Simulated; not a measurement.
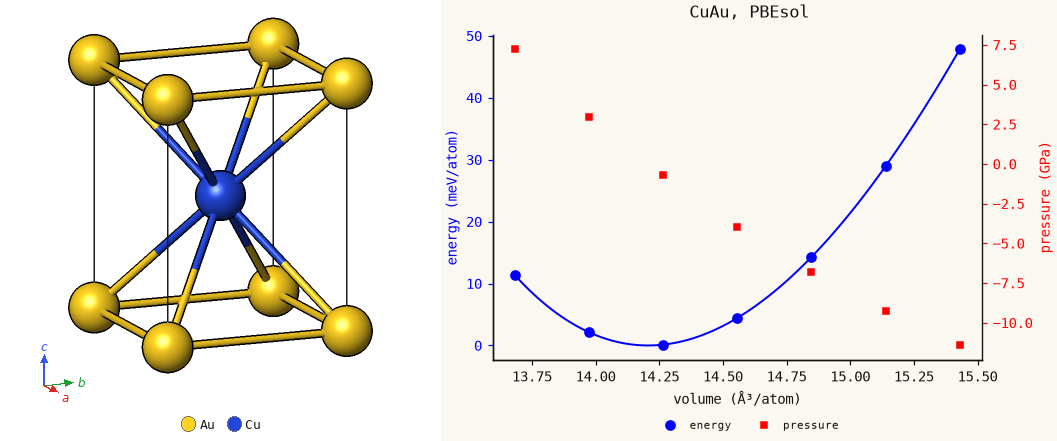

Plotted: energy and pressure against volume for CuAu, space group P4/mmm (No. 123). The conventional cell is drawn beside the plot.

Cell as given: a = 2.811 Å, b = 2.811 Å, c = 3.685 Å, α = 90.00°, β = 90.00°, γ = 90.00°; 2 atoms.

Calculation: plane-wave DFT, no spin polarisation; energies at scaled volumes of the given cell, shape and fractions fixed, counted from the fit's minimum, third-order Birch-Murnaghan fit. Level: PBEsol.

k mesh 9×9×7; occupations Fermi–Dirac; smearing width 0.05 eV; potentials built-in PAW; wave cutoff 420 eV; density cutoff 1680 eV.

Q: How stiff is the solid, and where is its volume at rest?

A: A third-order Birch–Murnaghan fit gives V0 = 14.21 Å³/atom, B0 = 174 GPa and B′ = 5.5.

Q: What does the pressure do across the range?

A: It falls from 7.22 GPa at volume 13.68 Å³/atom to −11.43 GPa at 15.43 Å³/atom, and changes sign near 14.21 Å³/atom.

Note: spin-orbit coupling left out, heavy elements; the atomic fractions, and in a volume scan the shape, are frozen while scaling, which makes layered, chain and framework solids too stiff.

The PBEsol equation of state behind this (2 atoms in its input) needed 14 s (wall time) on 2 threads of AMD EPYC (Zen 3). The host was shared, and the program was a development build.
